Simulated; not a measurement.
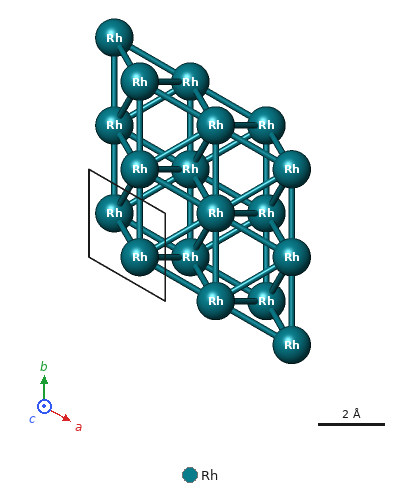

Figure 1. The structure as given in the input (ball-and-stick view of the cell of the calculation, repeated 3 × 3 × 1, along the c axis).

## Geometry relaxation, with input and output: Rh

System: Rh (P6₃/mmc, 2 atoms in the cell).
Method: DFT r2SCAN, scalar-relativistic, plane waves, PAW, no spin polarisation.

The structure was made by swapping elements on the sites of another compound; it need not be a known phase. It belongs to a series of runs on one base structure; here: Ru -> Rh on all its sites, cell and atoms relaxed.

Output:
```
Engine: dft, aarch64-unknown-linux-gnu
Pseudopotentials: kind: paw
Pseudopotential: Rh, paw, valence charge 17, recommended cutoff 500 eV (meta_gga), Rh.paw
Functional definition: r2SCAN
  parameter k0 = 0.174
  parameter k1 = 0.065
  parameter a1 = 4.9479
  exchange = r2scan_x(k0 = k0, k1 = k1, a1 = a1)
  correlation = r2scan_c
Crystal: 2 atoms, lattice volume = 27.509 Å³
Basis set: ecut = 500 eV, 699 PW (Γ), exchange–correlation on 80×80×128 points (64 copies of the dense FFT grid, shifted against one another)
Bands: 21, of which v1, the nominal top of the filled ones, is band 17 counted from 1 (16 counted from 0)
Symmetry: 24 space group operations
Space group: P63/mmc (ITA 194), of the structure as read, at distance tolerance 3.0e-5 Å
k-points: 222 of 3240
Non-local potential: Rh, projectors of the file, l = 0: 3, l = 1: 2, l = 2: 2, l = 3: 1
PAW form: soft (Blöchl's): semilocal exchange-correlation on the pseudo side does not see the compensation charge
PAW frozen core: Rh, regenerated for the run's functional (the file was generated under x = pbe(κ = 0.804, μ = 0.2195149727645171), c = pbe(β = 0.06672455060314922))
PAW one-centre angular grid: Rh, 590 points (default); XC on 160 Gauss nodes
Initial density: superposition of atomic densities (neutral atoms: chi_scale 0, normalization atom), corrected by the library's trained network
Initial wavefunctions: pseudopotential atomic-orbital guess
Functional: x = r2scan, c = r2scan; τ floored in thin density (d = 2e-4 eV/Å³)
SCF iter   1: F=—  HF=-12830.437034 eV  |F-HF|=—  |Δ(HF+E_count)|=         —  Δρ=1.15e-2  dr2=8.39e-3  dr2_τ=1.32e-2  ethr=1.77e-3  ⟨swp⟩=5.0  Hψ=19098  notcnv=0
preconditioner: auto → none  [metal: Δε(μ)=0.003 eV  Ē_g=7.925 eV  σ=0.100 eV  W_gap=0.02  n_scr=8 (ndim 8)  ℏωp=30.0 eV  f_vac=0.000  D(μ)=3.24/eV (n_scr^D=36)  sad-step TF]
SCF iter   2: F=—  HF=-12830.458895 eV  |F-HF|=—  |Δ(HF+E_count)|=   2.19e-2  Δρ=6.85e-3  dr2=3.86e-3  dr2_τ=4.65e-4  ethr=2.47e-5  ⟨swp⟩=2.0  Hψ=8943  notcnv=0  defer=3
SCF iter   3: F=—  HF=-12830.461301 eV  |F-HF|=—  |Δ(HF+E_count)|=   2.41e-3  Δρ=2.44e-3  dr2=1.45e-3  dr2_τ=1.65e-4  ethr=1.14e-5  ⟨swp⟩=2.0  Hψ=6830  notcnv=0  defer=3
SCF iter   4: F=—  HF=-12830.460950 eV  |F-HF|=—  |Δ(HF+E_count)|=   3.51e-4  Δρ=3.99e-4  dr2=1.35e-5  dr2_τ=1.27e-5  ethr=4.25e-6  ⟨swp⟩=2.6  Hψ=8000  notcnv=0  defer=3
SCF iter   5: F=—  HF=-12830.460986 eV  |F-HF|=—  |Δ(HF+E_count)|=   3.56e-5  Δρ=1.70e-4  dr2=2.31e-6  dr2_τ=5.89e-7  ethr=3.98e-8  ⟨swp⟩=2.0  Hψ=7306  notcnv=0  defer=3
SCF iter   6: F=—  HF=-12830.461002 eV  |F-HF|=—  |Δ(HF+E_count)|=   1.63e-5  Δρ=3.60e-5  dr2=1.60e-7  dr2_τ=3.39e-8  ethr=6.80e-9  ⟨swp⟩=2.0  Hψ=8062  notcnv=0  defer=3
SCF iter   7: F=-12830.461002 eV  HF=-12830.461002 eV  |F-HF|=6.34e-8  |Δ(HF+E_count)|=   1.20e-7  Δρ=1.47e-5  dr2=5.16e-8  dr2_τ=2.29e-9  ethr=2.94e-10  ⟨swp⟩=5.2  Hψ=18546  notcnv=0
SCF 1 converged in 7 iterations: F = -12830.461002 eV  dr2 = 5.16e-8
  greatest PAW one-centre occupation: 1.000 electrons in one spin orbital (limit 2), on the Rh atom at site 1 (counted from 0), in its partial waves of l = 0
relax step   1: F+E_penalty+E_count = -12830.46100221 eV  Δ(F+E_penalty+E_count) = +0.000e0 eV  max|allowed force component| = 9.252e-18 eV/Å  Δτ_max = 0.0000 Å  P = +0.147 GPa  Ω = 27.509 Å³  (7 SCF iters, dr2 threshold 1.00e-7 eV, accepted)
Crystal: 2 atoms, lattice volume = 27.541 Å³
Initial density: handed on by an earlier stage of this run
Initial wavefunctions: those handed on with the density
iter 1 solved again at ethr=8.33e-7 eV; its pass at ethr=3.10e-3 eV (dr2=2.83e-4 eV) is discarded
SCF iter   1: F=—  HF=-12830.459010 eV  |F-HF|=—  |Δ(HF+E_count)|=         —  Δρ=2.25e-3  dr2=2.66e-4  dr2_τ=3.84e-3  ethr=8.33e-7  ⟨swp⟩=2.3  Hψ=27157  notcnv=0
preconditioner: auto → none  [metal: Δε(μ)=0.001 eV  Ē_g=7.915 eV  σ=0.100 eV  W_gap=0.01  n_scr=8 (ndim 8)  ℏωp=30.0 eV  f_vac=0.000  D(μ)=3.14/eV (n_scr^D=36)]
SCF iter   2: F=—  HF=-12830.462311 eV  |F-HF|=—  |Δ(HF+E_count)|=   3.30e-3  Δρ=8.19e-4  dr2=5.02e-5  dr2_τ=8.27e-6  ethr=7.81e-7  ⟨swp⟩=2.0  Hψ=8480  notcnv=0
SCF iter   3: F=—  HF=-12830.462309 eV  |F-HF|=—  |Δ(HF+E_count)|=   2.52e-6  Δρ=2.86e-4  dr2=5.65e-6  dr2_τ=1.64e-6  ethr=1.48e-7  ⟨swp⟩=2.4  Hψ=7750  notcnv=0
SCF iter   4: F=—  HF=-12830.462310 eV  |F-HF|=—  |Δ(HF+E_count)|=   6.40e-7  Δρ=1.11e-4  dr2=5.39e-7  dr2_τ=1.73e-7  ethr=1.66e-8  ⟨swp⟩=2.0  Hψ=6817  notcnv=0
SCF iter   5: F=-12830.462310 eV  HF=-12830.462310 eV  |F-HF|=4.42e-8  |Δ(HF+E_count)|=   2.85e-7  Δρ=3.84e-5  dr2=7.37e-8  dr2_τ=1.56e-8  ethr=5.88e-10  ⟨swp⟩=5.0  Hψ=18412  notcnv=0
SCF 2 converged in 5 iterations: F = -12830.462310 eV  dr2 = 7.37e-8
relax step   2: F+E_penalty+E_count = -12830.46230988 eV  Δ(F+E_penalty+E_count) = -1.308e-3 eV  max|allowed force component| = 2.313e-17 eV/Å  Δτ_max = 0.0000 Å  P = -0.143 GPa  Ω = 27.541 Å³  energy of the carried Pulay correction = -4.807e-6 eV  (5 SCF iters, dr2 threshold 2.00e-7 eV, accepted)
Crystal: 2 atoms, lattice volume = 27.515 Å³
iter 1 solved again at ethr=2.21e-8 eV; its pass at ethr=3.10e-3 eV (dr2=7.51e-6 eV) is discarded
SCF iter   1: F=—  HF=-12830.462258 eV  |F-HF|=—  |Δ(HF+E_count)|=         —  Δρ=1.84e-4  dr2=7.23e-6  dr2_τ=5.77e-5  ethr=2.21e-8  ⟨swp⟩=2.0  Hψ=23270  notcnv=0
preconditioner: auto → none  [metal: Δε(μ)=0.003 eV  Ē_g=7.931 eV  σ=0.100 eV  W_gap=0.02  n_scr=8 (ndim 8)  ℏωp=30.0 eV  f_vac=0.000  D(μ)=3.13/eV (n_scr^D=36)]
SCF iter   2: F=—  HF=-12830.462319 eV  |F-HF|=—  |Δ(HF+E_count)|=   6.09e-5  Δρ=1.43e-4  dr2=4.33e-6  dr2_τ=5.81e-7  ethr=2.13e-8  ⟨swp⟩=2.0  Hψ=8374  notcnv=0
SCF iter   3: F=—  HF=-12830.462318 eV  |F-HF|=—  |Δ(HF+E_count)|=   1.19e-6  Δρ=5.48e-5  dr2=3.97e-7  dr2_τ=4.63e-8  ethr=1.27e-8  ⟨swp⟩=2.3  Hψ=6883  notcnv=0
SCF iter   4: F=—  HF=-12830.462318 eV  |F-HF|=—  |Δ(HF+E_count)|=   2.21e-8  Δρ=2.49e-5  dr2=1.58e-7  dr2_τ=6.74e-9  ethr=1.17e-9  ⟨swp⟩=2.0  Hψ=7865  notcnv=0
SCF iter   5: F=-12830.462318 eV  HF=-12830.462318 eV  |F-HF|=2.69e-8  |Δ(HF+E_count)|=   2.95e-8  Δρ=1.27e-5  dr2=4.13e-8  dr2_τ=1.24e-9  ethr=2.16e-10  ⟨swp⟩=3.6  Hψ=13654  notcnv=0
SCF 3 converged in 5 iterations: F = -12830.462318 eV  dr2 = 4.13e-8
relax step   3: F+E_penalty+E_count = -12830.46231786 eV  Δ(F+E_penalty+E_count) = -7.975e-6 eV  max|allowed force component| = 2.660e-17 eV/Å  Δτ_max = 0.0000 Å  P = +0.121 GPa  Ω = 27.515 Å³  energy of the carried Pulay correction = +1.228e-6 eV  (5 SCF iters, dr2 threshold 7.33e-8 eV, accepted)
Crystal: 2 atoms, lattice volume = 27.527 Å³
iter 1 solved again at ethr=3.53e-9 eV; its pass at ethr=3.10e-3 eV (dr2=1.20e-6 eV) is discarded
SCF iter   1: F=—  HF=-12830.462307 eV  |F-HF|=—  |Δ(HF+E_count)|=         —  Δρ=6.87e-5  dr2=1.16e-6  dr2_τ=1.22e-5  ethr=3.53e-9  ⟨swp⟩=2.0  Hψ=23277  notcnv=0
preconditioner: auto → none  [metal: Δε(μ)=0.004 eV  Ē_g=7.927 eV  σ=0.100 eV  W_gap=0.02  n_scr=8 (ndim 8)  ℏωp=30.0 eV  f_vac=0.000  D(μ)=3.14/eV (n_scr^D=36)]
SCF iter   2: F=—  HF=-12830.462320 eV  |F-HF|=—  |Δ(HF+E_count)|=   1.31e-5  Δρ=6.14e-5  dr2=8.64e-7  dr2_τ=1.05e-7  ethr=3.41e-9  ⟨swp⟩=2.0  Hψ=8425  notcnv=0
SCF iter   3: F=—  HF=-12830.462320 eV  |F-HF|=—  |Δ(HF+E_count)|=   2.38e-7  Δρ=2.22e-5  dr2=9.36e-8  dr2_τ=9.08e-9  ethr=2.54e-9  ⟨swp⟩=2.6  Hψ=7454  notcnv=0
SCF iter   4: F=-12830.462320 eV  HF=-12830.462320 eV  |F-HF|=1.47e-8  |Δ(HF+E_count)|=   1.18e-8  Δρ=9.13e-6  dr2=2.18e-8  dr2_τ=9.63e-10  ethr=1.47e-10  ⟨swp⟩=4.0  Hψ=17015  notcnv=0
SCF 4 converged in 4 iterations: F = -12830.462320 eV  dr2 = 2.18e-8
relax step   4: F+E_penalty+E_count = -12830.46231977 eV  Δ(F+E_penalty+E_count) = -1.916e-6 eV  max|allowed force component| = 1.388e-17 eV/Å  Δτ_max = 0.0000 Å  P = +0.000 GPa  Ω = 27.527 Å³  energy of the carried Pulay correction = -1.536e-6 eV  (4 SCF iters, dr2 threshold 4.99e-8 eV, accepted)
Initial wavefunctions: pseudopotential atomic-orbital guess (no wavefunctions were taken with the density)
iter 1 solved again at ethr=3.18e-8 eV; its pass at ethr=3.10e-3 eV (dr2=1.08e-5 eV) is discarded
SCF iter   1: F=—  HF=-12830.462324 eV  |F-HF|=—  |Δ(HF+E_count)|=         —  Δρ=1.73e-5  dr2=2.74e-8  dr2_τ=6.28e-8  ethr=3.18e-8  ⟨swp⟩=3.7  Hψ=33464  notcnv=0
SCF iter   2: F=—  HF=-12830.462323 eV  |F-HF|=—  |Δ(HF+E_count)|=   4.55e-7  Δρ=5.66e-6  dr2=1.75e-9  dr2_τ=2.17e-9  ethr=8.06e-11  ⟨swp⟩=2.2  Hψ=8286  notcnv=0
SCF iter   3: F=—  HF=-12830.462323 eV  |F-HF|=—  |Δ(HF+E_count)|=   1.83e-9  Δρ=2.78e-6  dr2=4.08e-10  dr2_τ=4.03e-10  ethr=5.15e-12  ⟨swp⟩=2.2  Hψ=7331  notcnv=0
SCF iter   4: F=-12830.462323 eV  HF=-12830.462323 eV  |F-HF|=9.28e-11  |Δ(HF+E_count)|=  9.90e-10  Δρ=8.70e-7  dr2=3.88e-11  dr2_τ=4.11e-11  ethr=1.00e-12  ⟨swp⟩=3.0  Hψ=19401  notcnv=0
SCF 5 converged in 4 iterations: F = -12830.462323 eV  dr2 = 3.88e-11
relax step   5: F+E_penalty+E_count = -12830.46232339 eV  Δ(F+E_penalty+E_count) = -3.616e-6 eV  max|allowed force component| = 2.082e-17 eV/Å  Δτ_max = 0.0000 Å  P = +0.000 GPa  Ω = 27.527 Å³  stress off target by 1.38e-3 GPa  SCF on the basis re-selected at this cell (its energy is not comparable with the rows above)  (4 SCF iters)
```

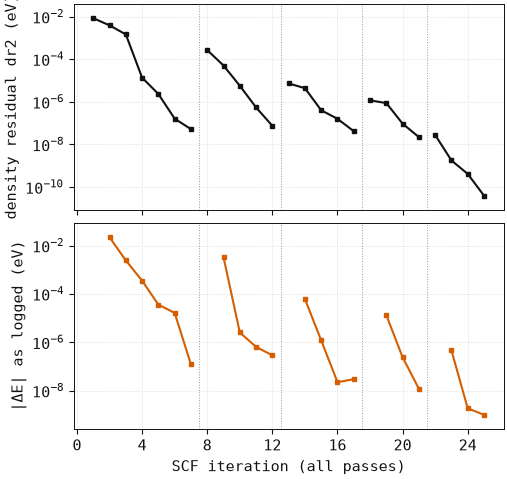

Figure 2. Convergence of the self-consistent field: density residual dr2 and size of the energy change against the SCF iteration. The dotted lines part the SCF passes of the relaxation: geometry steps, rejected trials and re-solves on a re-selected basis. The 5 passes take 4 to 7 iterations each, 25 in all.

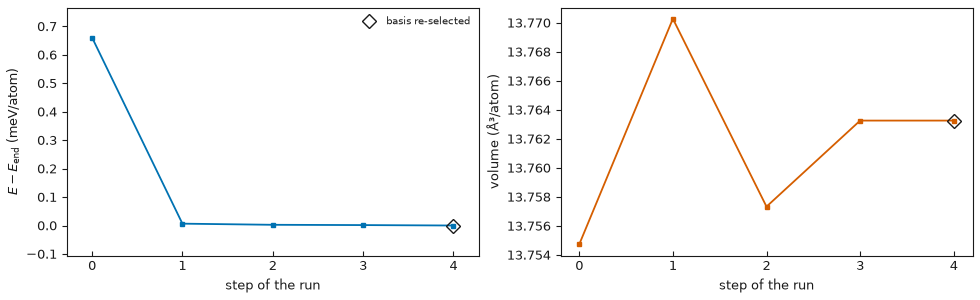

Figure 3. Progress of the relaxation, step by step (the first geometry is step 0 here and step 1 in the log).

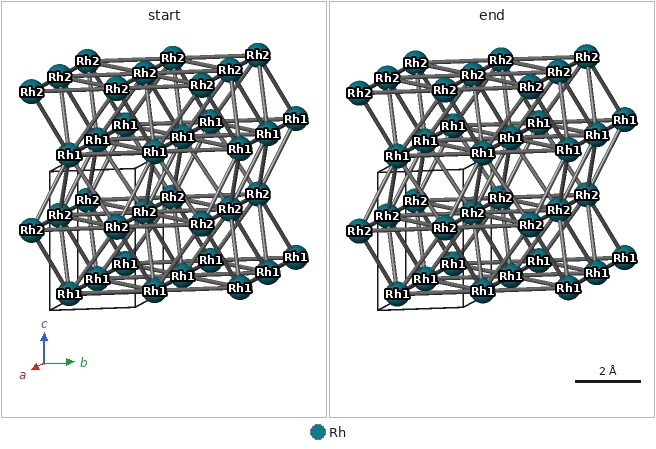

Figure 4. Before (left) and after (right) the relaxation, at one scale (ball-and-stick view of the cell of the calculation, repeated 3 × 3 × 2, seen slightly off an axis). Over 3 geometry steps the energy falls by 0.7 meV per atom. All forces vanish by symmetry, so only the cell relaxes. Pressure: 0.15 GPa at the start and 0.00 GPa at the end. No atom moves by more than 0.005 Å relative to the cell. The drawn cell changes as follows: a = b 2.695 → 2.704 Å (+0.3 %), c 4.375 → 4.348 Å (−0.6 %); the volume changes by +0.1 %. Among the contacts that change: Rh1–Rh1 2.695 → 2.704 Å, Rh1–Rh2 2.684 → 2.676 Å. The space group stays P6_3/mmc (No. 194). A last SCF at the same geometry on a re-selected plane-wave basis shifts the energy by next to nothing (0.0 meV per atom). (Atoms are counted from 1 in the order of the input.)

```
basis re-selected at this cell: Δ(F+E_penalty+E_count) = -3.616e-6 eV, ΔP = +0.000 GPa vs the last step (what re-selecting the basis moved, of the pressure what is left beyond the Pulay correction that the steps carried, after the strain that the cell walked since its last selection, with what the two solves' SCF thresholds leave and, on support functions, any second-order correction that the steps lacked; it is no measure of the basis error at this ecutwfc). This SCF's stress stands 1.38e-3 GPa from its target on what of the cell is left free (relax.cell.stress_tol is 1.00e-1 GPa) and its largest allowed force component is 2.08e-17 eV/Å (relax.f_tol is 1.00e-2 eV/Å): within both
SCF converged after 4 iterations
Free energy (F): -12830.462323 eV
Harris-Foulkes:  -12830.462323 eV  (|F-HF|=9.28e-11)
Internal energy: -12830.446643 eV  (E = F + TS)
E sigma→0 (E₀):  -12830.454483 eV
Entropy (-TS):   -0.015680 eV (-7.840 meV/atom)
Fermi energy:    22.287900 eV
--- Per-component energies (eV) ---
  E_band       = -205.253164
  E_kinetic    = 1146.460620
  E_local      = -3132.413552  (includes V_loc(G=0)·N_el)
  E_nonlocal   = 710.895882
  E_hartree    = 1102.522584
  E_xc         = -433.573156
  E_vxc        = -628.223410  (∫ρ·V_xc dr)
  E_paw        = -7208.479168  (= ΣΔE_a)
  E_vpaw       = -549.535824  (= ΣTr[D̂ρ^β])
  E_aug_tail   = 0.001305  (compensation charges beyond the density's cutoff)
  E_vtau       = 42.516405  (kinetic-family band-sum trace: ∫τ·v_τ [+ j·A + Jᵃ·Aᵃ] dr)
  E_ewald      = -5015.121240
  E_core_change = -0.739919  (= ΣΔE_core)
  E_smearing   = -0.015680  (= −TS)
  E_closure    = -0.000000  (closes the sum)
  Σ components = -12830.462323   (vs F -12830.462323, Δ=0.00e0)
--- Forces (eV/Å), atoms counted from 1 ---
  atom   1  Rh     0.00000000    -0.00000000    -0.00000000
  atom   2  Rh    -0.00000000    -0.00000000     0.00000000
  max |Σ_I F_I| component: 9.25e-18 eV/Å
--- Stress (GPa, compression-positive) ---
        0.001377      -0.000000      -0.000000
       -0.000000       0.001377      -0.000000
       -0.000000      -0.000000      -0.001296
  P = ⅓ Tr σ = 0.0005 GPa (0.005 kbar)
--- Band table (eV; the first three rows and the last of 222) ---
  k-point 0: bands = ["-58.9445", "-58.8136", "-26.3971", "-25.6959", "-25.6959", "-25.5938", "-25.5792", "-25.5792", "14.0292", "15.8609", "19.1022", "19.1329", "19.1329", "19.6788", "19.6788", "20.2392", "20.2392", "22.4086", "22.4086", "23.2249", "31.4436"]
  k-point 1: bands = ["-58.9413", "-58.8168", "-26.3781", "-25.6931", "-25.6931", "-25.6142", "-25.5821", "-25.5821", "14.1373", "15.8925", "19.0587", "19.0793", "19.0793", "19.6274", "19.6274", "20.3647", "20.3647", "22.4047", "22.4047", "22.8097", "31.9854"]
  k-point 2: bands = ["-58.9321", "-58.8262", "-26.3228", "-25.6849", "-25.6849", "-25.6731", "-25.5904", "-25.5904", "14.4503", "15.9763", "18.9442", "18.9823", "18.9823", "19.4916", "19.4916", "20.6701", "20.6701", "21.8265", "22.3750", "22.3750", "33.3454"]
  k-point 221: bands = ["-58.7932", "-58.7932", "-26.2120", "-26.2120", "-26.0293", "-26.0293", "-25.7292", "-25.7292", "17.2449", "17.2449", "17.8476", "17.8476", "19.0344", "19.0344", "20.3533", "20.3533", "22.4778", "22.4778", "30.1632", "30.1632", "32.3222"]
--- Relaxed structure (4 steps of the walk, 4 accepted, 1 SCFs on fresh bases) ---
  F+E_penalty+E_count = -12830.46232339 eV   max|allowed force component| = 2.082e-17 eV/Å   (the final SCF, on the basis selected at the relaxed cell)
  cell:  # Å, volume = 27.5265 Å³
    - [2.703626767752431, -2.896313059543793e-11, 2.091679327901143e-33]
    - [-1.3518133838511324, 2.3414094632396973, -1.8150844648937986e-33]
    - [3.76771118653039e-33, -1.4419635405239765e-33, 4.348377056946994]
  atoms:
    - { symbol: Rh, position: [0.33333333333333326, 0.6666666666666665, 0.25] }
    - { symbol: Rh, position: [0.6666666666666665, 0.33333333333333326, 0.7500000000000001] }
```

Trajectory as extended XYZ (Å, eV, eV/Å), 5 frames, from step=1 to step=5:
```
2
Lattice="2.6947 0.0000 0.0000 -1.3474 2.3337 0.0000 0.0000 0.0000 4.3745" Properties=species:S:1:pos:R:3:forces:R:3 step=1 energy=-12830.46100 pressure_GPa=0.15
Rh    0.0000    1.5558    1.0936    0.0000   0.0000   0.0000
Rh    1.3474    0.7779    3.2809    0.0000   0.0000   0.0000
2
Lattice="2.7040 0.0000 0.0000 -1.3520 2.3417 0.0000 0.0000 0.0000 4.3495" Properties=species:S:1:pos:R:3:forces:R:3 step=2 energy=-12830.46231 pressure_GPa=-0.14
Rh    0.0000    1.5611    1.0874    0.0000   0.0000   0.0000
Rh    1.3520    0.7806    3.2621    0.0000   0.0000   0.0000
2
Lattice="2.7033 0.0000 0.0000 -1.3517 2.3411 0.0000 0.0000 0.0000 4.3475" Properties=species:S:1:pos:R:3:forces:R:3 step=3 energy=-12830.46232 pressure_GPa=0.12
Rh    0.0000    1.5608    1.0869    0.0000   0.0000   0.0000
Rh    1.3517    0.7804    3.2606    0.0000   0.0000   0.0000
2
Lattice="2.7036 0.0000 0.0000 -1.3518 2.3414 0.0000 0.0000 0.0000 4.3484" Properties=species:S:1:pos:R:3:forces:R:3 step=4 energy=-12830.46232 pressure_GPa=0.00
Rh    0.0000    1.5609    1.0871    0.0000   0.0000   0.0000
Rh    1.3518    0.7805    3.2613    0.0000   0.0000   0.0000
2
Lattice="2.7036 0.0000 0.0000 -1.3518 2.3414 0.0000 0.0000 0.0000 4.3484" Properties=species:S:1:pos:R:3:forces:R:3 step=5 energy=-12830.46232 pressure_GPa=0.00
Rh    0.0000    1.5609    1.0871    0.0000   0.0000   0.0000
Rh    1.3518    0.7805    3.2613    0.0000   0.0000   0.0000
```

This output came from the following input.

Input file:
```yaml
crystal:
  lattice:
    - [2.6946995111, 0.0, 0.0]
    - [-1.3473497555, 2.3336782322, 0.0]
    - [0.0, 0.0, 4.3745228072]
  atoms:
    - { symbol: Rh, position: [0.3333333333, 0.6666666667, 0.25] }
    - { symbol: Rh, position: [0.6666666667, 0.3333333333, 0.75] }
basis:
  ecutwfc: 500
kpoints:
  mp_grid: { grid: [18, 18, 10] }
hamiltonian:
  xc: r2scan
scf:
  occupations: { method: gaussian, width: 0.1 }
output:
  forces: true
  stress: true
  eigenvalues: true
relax:
  adjacent_minimum: "off"
  f_tol: 0.01
  max_steps: 60
  cell: { stress_tol: 0.1 }
```

Launched with:
```bash
dft run input.yaml --threads 1 --pin off --max-ram 2560MiB --backend cpu --events-out ev --progress --plain --runs-dir out
```

Summary:

```csv
quantity,value
outcome,converged
space group (tolerance 0.01 Å),P6₃/mmc (194)
electrons treated,34
free energy,−12830.4623 eV
Fermi energy,22.288 eV
gap on the k-point mesh,none (metallic)
pressure,0.00 GPa
final volume,27.53 Å³
largest force (length of the vector) at the end,under 0.001 eV/Å
final cell,"a = 2.704 Å, b = 2.704 Å, c = 4.348 Å, α = 90.00°, β = 90.00°, γ = 120.00°"
hardware,"1 thread of Arm Neoverse V2, 24 GiB of memory available, shared host"
wall time,57 s
peak memory,0.46 GiB
```
